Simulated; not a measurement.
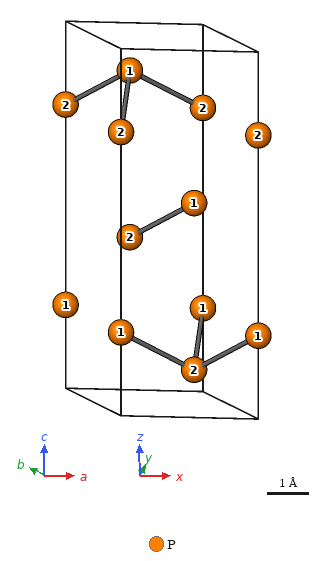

Crystalline P (R-3m): the cell is strained in shear in the xz plane, with the atoms kept at their fractional coordinates. x, y and z are the Cartesian axes of the input. The picture shows the reference cell. A ball-and-stick model of the conventional cell (3 times the calculation's cell), repeated 1 × 1 × 1 with one cell outlined, seen slightly off an axis. Lengths and directions refer to the drawn axes.

Theory: DFT PBEsol+D3(BJ), scalar-relativistic, plane waves, PAW. Settings: plane-wave cutoff 420 eV; k-point mesh 18 × 18 × 18; occupations gaussian; smearing width 0.15 eV; no spin polarisation. Energies (free energies at the smearing named) are counted from the cell as listed in its source, which wasn't relaxed.

```
P
1.0
     1.72573    0.99635    3.12968
    -1.72573    0.99635    3.12968
     0.00000   -1.99270    3.12968
P
2
Cartesian
  0.0000 0.0000 2.1321
  0.0000 0.0000 7.2570
```

Q: Predict the energy profile (the strain: −0.0200, −0.0150, −0.0100, −0.0050, 0.0000, 0.0025, 0.0050, 0.0075, 0.0100, 0.0125, 0.0150, 0.0175, 0.0200).

A:
| engineering shear strain | E − E(ref) (meV/atom) |
| --- | --- |
| −0.0200 | 1.74 |
| −0.0150 | 0.98 |
| −0.0100 | 0.43 |
| −0.0050 | 0.11 |
| 0.0000 | 0.00 |
| 0.0025 | 0.03 |
| 0.0050 | 0.11 |
| 0.0075 | 0.24 |
| 0.0100 | 0.43 |
| 0.0125 | 0.68 |
| 0.0150 | 0.98 |
| 0.0175 | 1.33 |
| 0.0200 | 1.74 |

Points that are alike by symmetry were computed once.

The lowest computed point lies at the strain 0.00 (0.00 meV/atom). The unrelaxed reference is under a pressure of −5.3 GPa. The distortion takes the space group from R-3m to P-1. At the strain −0.02 the cell of the drawing goes α 90.0° → 89.4°, β 90.0° → 91.1°.

Run times: 9 of the runs behind this (PBEsol+D3(BJ) single point; inputs of 2 atoms) needed 3.1 to 23 s of wall time each (median 16 s), on one thread of AMD EPYC 9R45 (Zen 5). Launch command: `dft run input.yaml --threads 1 --pin off --max-ram 2560MiB --backend cpu --events-out ev --progress --plain --runs-dir out`. The hosts were shared, and the program was a development build.
